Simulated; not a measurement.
## Single-point calculation of KBr

The run: single-point calculation of KBr (Fm-3m, 32 atoms in the cell). Method and program: DFT PBE, scalar-relativistic, plane waves, PAW, no spin polarisation.

The structure derives from a Materials Project entry. It belongs to a series of runs on one base structure; here: the perfect crystal in a cell of 32 atoms.

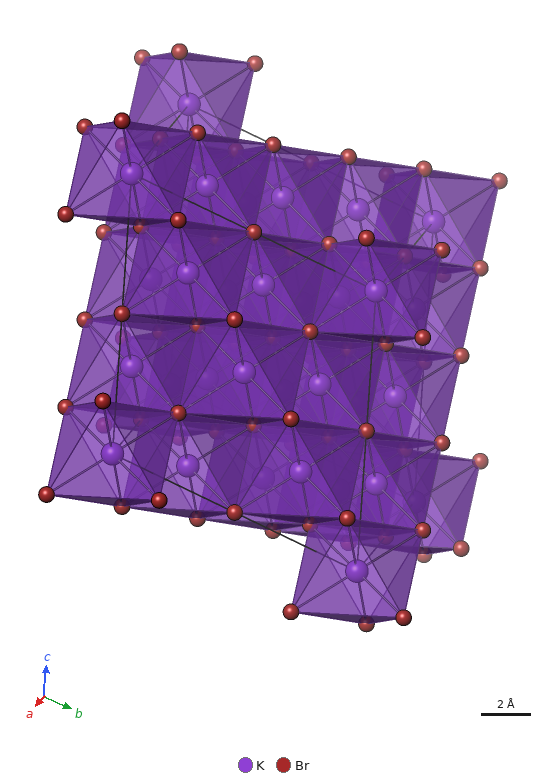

*The structure as given in the input (polyhedral view of the cell of the calculation, seen slightly off an axis; polyhedra are completed across the faces of the cell).*

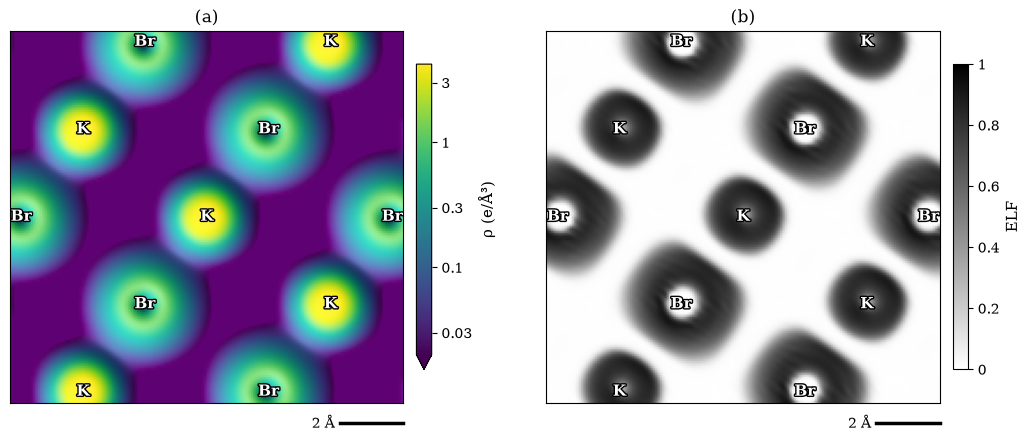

*(a) valence charge density (pseudo); (b) ELF on the (100) plane of the calculation cell.*

Atoms in the plane: K and Br. Away from the nuclei the density in this plane falls to 0.005 e/Å³ at its lowest. The strong features right at K lie inside the PAW spheres (semicore, d or f shells) and say nothing about bonding. In a PAW calculation such maps are meaningful between the atoms, not at the nuclei.

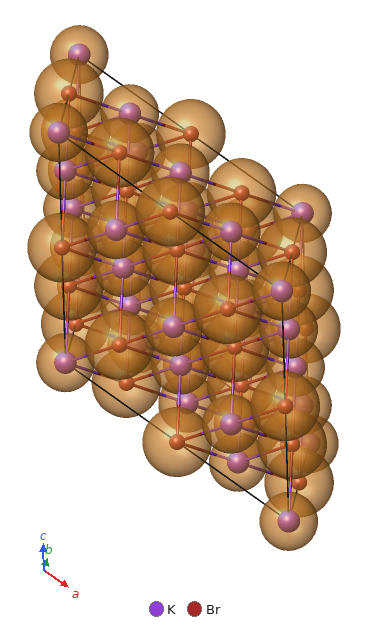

*Isosurface of the valence pseudo-density at 0.15 e/Å³ (orange), seen at an oblique angle. Sticks mark near contacts. The outline is the calculation cell.*

At this value the density breaks into separate islands; it holds about 85 % of the electrons treated as valence (semicore included). It is pinched off along the K–Br (3.35 Å) contacts. On the grid the lowest density along these lines, outside the cores, is 0.07 e/Å³ (K–Br, 3.35 Å).

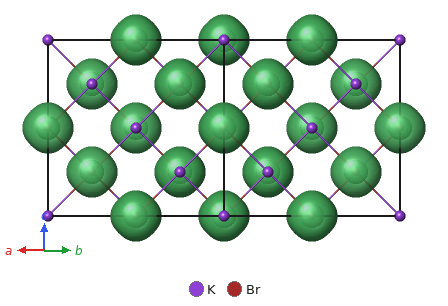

*Isosurface of the electron localisation function at 0.75 (green), seen along [110]. Only the valence region is drawn (cores and ρ < 0.01 e/Å³ removed). Sticks mark near contacts. The outline is the calculation cell.*

Values along some short contacts:

The input that produced these results follows, with the program's output.

The input
```yaml
crystal:
  lattice:
    - [-6.6999344334, -6.6999344334, 6.6999344334]
    - [6.6999344334, 6.6999344334, 6.6999344334]
    - [-6.6999344334, 6.6999344334, -6.6999344334]
  atoms:
    - { symbol: K, position: [0.25, 0.5, 0.25] }
    - { symbol: K, position: [0.5, 0.5, 0.0] }
    - { symbol: K, position: [0.25, 0.75, 0.0] }
    - { symbol: K, position: [0.75, 0.5, 0.75] }
    - { symbol: K, position: [0.5, 0.75, 0.75] }
    - { symbol: K, position: [0.25, 0.0, 0.75] }
    - { symbol: K, position: [0.0, 0.5, 0.5] }
    - { symbol: K, position: [0.75, 0.75, 0.5] }
    - { symbol: K, position: [0.5, 0.0, 0.5] }
    - { symbol: K, position: [0.25, 0.25, 0.5] }
    - { symbol: K, position: [0.0, 0.75, 0.25] }
    - { symbol: K, position: [0.75, 0.0, 0.25] }
    - { symbol: K, position: [0.5, 0.25, 0.25] }
    - { symbol: K, position: [0.0, 0.0, 0.0] }
    - { symbol: K, position: [0.75, 0.25, 0.0] }
    - { symbol: K, position: [0.0, 0.25, 0.75] }
    - { symbol: Br, position: [0.0, 0.5, 0.0] }
    - { symbol: Br, position: [0.25, 0.5, 0.75] }
    - { symbol: Br, position: [0.0, 0.75, 0.75] }
    - { symbol: Br, position: [0.5, 0.5, 0.5] }
    - { symbol: Br, position: [0.25, 0.75, 0.5] }
    - { symbol: Br, position: [0.0, 0.0, 0.5] }
    - { symbol: Br, position: [0.75, 0.5, 0.25] }
    - { symbol: Br, position: [0.5, 0.75, 0.25] }
    - { symbol: Br, position: [0.25, 0.0, 0.25] }
    - { symbol: Br, position: [0.0, 0.25, 0.25] }
    - { symbol: Br, position: [0.75, 0.75, 0.0] }
    - { symbol: Br, position: [0.5, 0.0, 0.0] }
    - { symbol: Br, position: [0.25, 0.25, 0.0] }
    - { symbol: Br, position: [0.75, 0.0, 0.75] }
    - { symbol: Br, position: [0.5, 0.25, 0.75] }
    - { symbol: Br, position: [0.75, 0.25, 0.5] }
basis:
  ecutwfc: 420
  xc_grid: 2
kpoints:
  mp_grid: { grid: [2, 2, 2], shift: [0.5, 0.5, 0.5] }
hamiltonian:
  xc: pbe
scf:
  occupations: { method: gaussian, width: 0.01 }
output:
  forces: true
  stress: true
  eigenvalues: true
  write_density: true
  write_potential: true
  elf: true
  volumetric_format: npy
```

Command:
```bash
dft run input.yaml --threads 4 --pin off --max-ram 6144MiB --backend cpu --events-out ev --progress --plain --runs-dir out
```

Log
```
Engine: dft, x86_64-unknown-linux-gnu
Pseudopotentials: kind: paw
Pseudopotential: K, paw, valence charge 9, recommended cutoff 420 eV (normal), K.paw
Pseudopotential: Br, paw, valence charge 7, recommended cutoff 420 eV (normal), Br.paw
Functional definition: PBE
  parameter kappa = 0.804
  parameter beta = 0.06672455060314922
  exchange = pbe_x(kappa = kappa, mu = beta*pi^2/3)
  correlation = pbe_c(beta = beta)
Crystal: 32 atoms, lattice volume = 1203.017 Å³
Basis set: ecut = 420 eV, 23455 PW (Γ), exchange–correlation on 160×160×160 points (8 copies of the dense FFT grid, shifted against one another)
Bands: 160, of which v1, the nominal top of the filled ones, is band 128 counted from 1 (127 counted from 0)
Symmetry: 768 space group operations
Space group: Fm-3m (ITA 225), of the structure as read, at distance tolerance 1.1e-4 Å
k-points: 2 of 8
Non-local potential: K, projectors of the file, l = 0: 3, l = 1: 2, l = 2: 2
Non-local potential: Br, projectors of the file, l = 0: 2, l = 1: 2, l = 2: 2
PAW form: soft (Blöchl's): semilocal exchange-correlation on the pseudo side does not see the compensation charge
PAW one-centre angular grid: K, 110 points (default); XC on 64 Gauss nodes
PAW one-centre angular grid: Br, 110 points (default); XC on 64 Gauss nodes
Initial density: superposition of atomic densities (neutral atoms: chi_scale 0, normalization atom), corrected by the library's trained network
Initial wavefunctions: pseudopotential atomic-orbital guess
Functional: x = pbe(κ = 0.804, μ = 0.2195149727645171), c = pbe(β = 0.06672455060314922)
SCF iter   1: F=—  HF=-69192.065137 eV  |F-HF|=—  |Δ(HF+E_count)|=         —  Δρ=2.37e-4  dr2=8.14e-4  ethr=1.77e-3  ⟨swp⟩=7.5  Hψ=1481  notcnv=0  defer=14
preconditioner: auto → Resta (q_TF=auto, 2.108 Å⁻¹)  ε∞=2.4  [insulator: Δε(μ)=4.827 eV  Ē_g=13.706 eV  σ=0.010 eV  W_gap=1.00  n_scr=200 (ndim 8)  ℏωp=16.0 eV  f_vac=0.070  D(μ)=0.00/eV (n_scr^D=0)  ε∞_Penn≈2.4]
SCF iter   2: F=—  HF=-69192.062969 eV  |F-HF|=—  |Δ(HF+E_count)|=   2.17e-3  Δρ=1.26e-4  dr2=2.49e-4  ethr=3.18e-7  ⟨swp⟩=3.5  Hψ=722  notcnv=0  defer=52
SCF iter   3: F=—  HF=-69192.063263 eV  |F-HF|=—  |Δ(HF+E_count)|=   2.94e-4  Δρ=5.38e-5  dr2=5.36e-5  ethr=9.71e-8  ⟨swp⟩=2.0  Hψ=504  notcnv=0  defer=52
SCF iter   4: F=—  HF=-69192.064228 eV  |F-HF|=—  |Δ(HF+E_count)|=   9.65e-4  Δρ=1.42e-5  dr2=3.21e-6  ethr=2.09e-8  ⟨swp⟩=2.0  Hψ=480  notcnv=0  defer=52
iter 5 did not close the SCF: its close was put off for the readings that it lacked (scf_convergence_deferred on its scf_iter line)
SCF iter   5: F=-69192.064232 eV  HF=-69192.064231 eV  |F-HF|=3.39e-7  |Δ(HF+E_count)|=   3.28e-6  Δρ=2.25e-6  dr2=9.27e-8  ethr=1.25e-9  ⟨swp⟩=2.0  Hψ=492  notcnv=0  defer=52
SCF iter   6: F=-69192.064232 eV  HF=-69192.064232 eV  |F-HF|=3.17e-9  |Δ(HF+E_count)|=   3.86e-7  Δρ=7.99e-7  dr2=1.57e-8  ethr=3.62e-11  ⟨swp⟩=18.0  Hψ=2862  notcnv=0
SCF 1 converged in 6 iterations: F = -69192.064232 eV  dr2 = 1.57e-8
  greatest PAW one-centre occupation: 0.987 electrons in one spin orbital (limit 2), on the K atom at site 15 (counted from 0), in its partial waves of l = 0
SCF converged after 6 iterations
Free energy (F): -69192.064232 eV
Harris-Foulkes:  -69192.064232 eV  (|F-HF|=3.17e-9)
Internal energy: -69192.064232 eV  (E = F + TS)
E sigma→0 (E₀):  -69192.064232 eV
Fermi energy:    3.142484 eV
--- Per-component energies (eV) ---
  E_band       = -2219.074573
  E_kinetic    = 6207.308050
  E_local      = -13713.456911  (includes V_loc(G=0)·N_el)
  E_nonlocal   = 1324.393293
  E_hartree    = 4458.835096
  E_xc         = -6406.478586
  E_vxc        = -4309.594839  (∫ρ·V_xc dr)
  E_paw        = -48453.809586  (= ΣΔE_a)
  E_vpaw       = -645.388238  (= ΣTr[D̂ρ^β])
  E_aug_tail   = -0.000060  (compensation charges beyond the density's cutoff)
  E_ewald      = -12608.855528
  E_smearing   = -0.000000  (= −TS)
  E_closure    = 0.000000  (closes the sum)
  Σ components = -69192.064232   (vs F -69192.064232, Δ=0.00e0)
--- Forces (eV/Å), atoms counted from 1 ---
  atom   1  K     -0.00000000    -0.00000000    -0.00000000
  atom   2  K     -0.00000000    -0.00000000    -0.00000000
  atom   3  K     -0.00000000     0.00000000    -0.00000000
  atom   4  K     -0.00000000    -0.00000000    -0.00000000
  atom   5  K     -0.00000000     0.00000000    -0.00000000
  atom   6  K     -0.00000000    -0.00000000     0.00000000
  atom   7  K     -0.00000000    -0.00000000    -0.00000000
  atom   8  K     -0.00000000     0.00000000     0.00000000
  atom   9  K     -0.00000000     0.00000000    -0.00000000
  atom  10  K     -0.00000000    -0.00000000    -0.00000000
  atom  11  K     -0.00000000    -0.00000000    -0.00000000
  atom  12  K     -0.00000000    -0.00000000     0.00000000
  atom  13  K     -0.00000000     0.00000000    -0.00000000
  atom  14  K     -0.00000000    -0.00000000    -0.00000000
  atom  15  K     -0.00000000    -0.00000000    -0.00000000
  atom  16  K     -0.00000000     0.00000000    -0.00000000
  atom  17  Br     0.00000000     0.00000000    -0.00000000
  atom  18  Br    -0.00000000    -0.00000000    -0.00000000
  atom  19  Br     0.00000000     0.00000000     0.00000000
  atom  20  Br    -0.00000000    -0.00000000    -0.00000000
  atom  21  Br    -0.00000000    -0.00000000    -0.00000000
  atom  22  Br     0.00000000     0.00000000     0.00000000
  atom  23  Br    -0.00000000     0.00000000     0.00000000
  atom  24  Br    -0.00000000    -0.00000000    -0.00000000
  atom  25  Br    -0.00000000    -0.00000000    -0.00000000
  atom  26  Br     0.00000000     0.00000000     0.00000000
  atom  27  Br    -0.00000000    -0.00000000     0.00000000
  atom  28  Br    -0.00000000    -0.00000000    -0.00000000
  atom  29  Br    -0.00000000     0.00000000     0.00000000
  atom  30  Br    -0.00000000     0.00000000    -0.00000000
  atom  31  Br    -0.00000000     0.00000000     0.00000000
  atom  32  Br    -0.00000000     0.00000000    -0.00000000
  max |Σ_I F_I| component: 1.31e-27 eV/Å
--- Stress (GPa, compression-positive) ---
        0.033817       0.000000      -0.000000
       -0.000000       0.033817       0.000000
        0.000000       0.000000       0.033817
  P = ⅓ Tr σ = 0.0338 GPa (0.338 kbar)
--- Band table (eV) ---
  k-point 0: bands = ["-27.0993", "-27.0993", "-27.0993", "-27.0993", "-27.0965", "-27.0965", "-27.0965", "-27.0965", "-27.0965", "-27.0965", "-27.0965", "-27.0965", "-27.0965", "-27.0965", "-27.0965", "-27.0965", "-11.5587", "-11.5587", "-11.5587", "-11.5587", "-11.5240", "-11.5240", "-11.5240", "-11.5240", "-11.5240", "-11.5240", "-11.5240", "-11.5240", "-11.5240", "-11.5240", "-11.5240", "-11.5240", "-10.6089", "-10.6089", "-10.6089", "-10.6089", "-10.6089", "-10.6089", "-10.6089", "-10.6089", "-10.6089", "-10.6089", "-10.6089", "-10.6089", "-10.5932", "-10.5932", "-10.5932", "-10.5932", "-10.5932", "-10.5932", "-10.5932", "-10.5932", "-10.5932", "-10.5932", "-10.5932", "-10.5932", "-10.5783", "-10.5783", "-10.5783", "-10.5783", "-10.5783", "-10.5783", "-10.5783", "-10.5783", "-10.4670", "-10.4670", "-10.4670", "-10.4670", "-10.4670", "-10.4670", "-10.4670", "-10.4670", "-10.4670", "-10.4670", "-10.4670", "-10.4670", "-10.4535", "-10.4535", "-10.4535", "-10.4535", "-0.0502", "-0.0502", "-0.0502", "-0.0502", "-0.0502", "-0.0502", "-0.0502", "-0.0502", "-0.0502", "-0.0502", "-0.0502", "-0.0502", "0.1520", "0.1520", "0.1520", "0.1520", "0.3455", "0.3455", "0.3455", "0.3455", "0.3455", "0.3455", "0.3455", "0.3455", "0.3455", "0.3455", "0.3455", "0.3455", "0.4885", "0.4885", "0.4885", "0.4885", "0.4885", "0.4885", "0.4885", "0.4885", "0.4885", "0.4885", "0.4885", "0.4885", "0.6178", "0.6178", "0.6178", "0.6178", "0.6178", "0.6178", "0.6178", "0.6178", "6.3037", "6.3037", "6.3037", "6.3037", "7.3998", "7.3998", "7.3998", "7.3998", "7.3998", "7.3998", "7.3998", "7.3998", "7.3998", "7.3998", "7.3998", "7.3998", "8.1766", "8.1766", "8.1766", "8.1766", "8.1766", "8.1766", "8.1766", "8.1766", "8.1766", "8.1766", "8.1766", "8.1766", "8.2100", "8.2100", "8.2100", "8.2100"]
  k-point 1: bands = ["-27.1007", "-27.0982", "-27.0982", "-27.0982", "-27.0982", "-27.0972", "-27.0972", "-27.0972", "-27.0972", "-27.0967", "-27.0962", "-27.0962", "-27.0962", "-27.0962", "-27.0959", "-27.0959", "-11.6022", "-11.6022", "-11.6022", "-11.6022", "-11.5452", "-11.5452", "-11.5452", "-11.5452", "-11.5182", "-11.5182", "-11.5182", "-11.5182", "-11.4982", "-11.4446", "-11.4289", "-11.4289", "-10.6439", "-10.6439", "-10.6224", "-10.6224", "-10.6224", "-10.6224", "-10.6121", "-10.6121", "-10.6012", "-10.6012", "-10.5995", "-10.5995", "-10.5995", "-10.5995", "-10.5960", "-10.5960", "-10.5960", "-10.5960", "-10.5923", "-10.5923", "-10.5923", "-10.5923", "-10.5825", "-10.5825", "-10.5825", "-10.5825", "-10.5808", "-10.5808", "-10.5808", "-10.5808", "-10.5801", "-10.5801", "-10.5739", "-10.5434", "-10.5434", "-10.5283", "-10.4556", "-10.4556", "-10.4556", "-10.4556", "-10.4545", "-10.4545", "-10.4545", "-10.4545", "-10.3823", "-10.3823", "-10.3823", "-10.3823", "-0.2055", "-0.2055", "-0.2055", "-0.2055", "-0.0028", "0.0184", "0.0184", "0.0184", "0.0184", "0.0423", "0.0423", "0.0423", "0.0423", "0.0650", "0.0650", "0.2696", "0.2696", "0.2696", "0.2696", "0.3895", "0.3895", "0.4122", "0.4122", "0.4182", "0.4182", "0.4182", "0.4182", "0.4448", "0.4448", "0.4448", "0.4448", "0.4793", "0.4793", "0.4793", "0.4793", "0.5026", "0.5349", "0.5349", "0.5494", "0.5494", "0.5494", "0.5494", "0.5522", "0.5522", "0.5522", "0.5522", "0.7243", "0.7243", "5.5607", "6.8515", "6.8518", "6.8518", "6.8518", "6.8518", "7.0789", "7.0789", "7.3450", "7.3450", "7.3450", "7.3450", "7.4334", "7.6445", "7.6445", "7.6445", "7.6445", "7.9776", "7.9776", "7.9776", "7.9776", "7.9815", "8.1790", "8.1790", "8.1790", "8.1790", "8.2504", "8.2504", "8.5596", "8.5596", "8.5596", "8.5596"]
```

Summary

| quantity | value |
| --- | --- |
| outcome | converged |
| space group (tolerance 0.01 Å) | Fm-3m (225) |
| electrons treated | 256 |
| free energy | −69192.0642 eV |
| Fermi energy | 3.142 eV |
| gap on the k-point mesh | 4.84 eV |
| pressure | 0.03 GPa |
| largest force (length of the vector) | under 0.001 eV/Å |
| hardware | 4 threads of Intel Xeon (Granite Rapids), 16 GiB of memory available, shared host |
| wall time | 6.9 s (CPU time 25 s) |
| peak memory | 2.1 GiB |
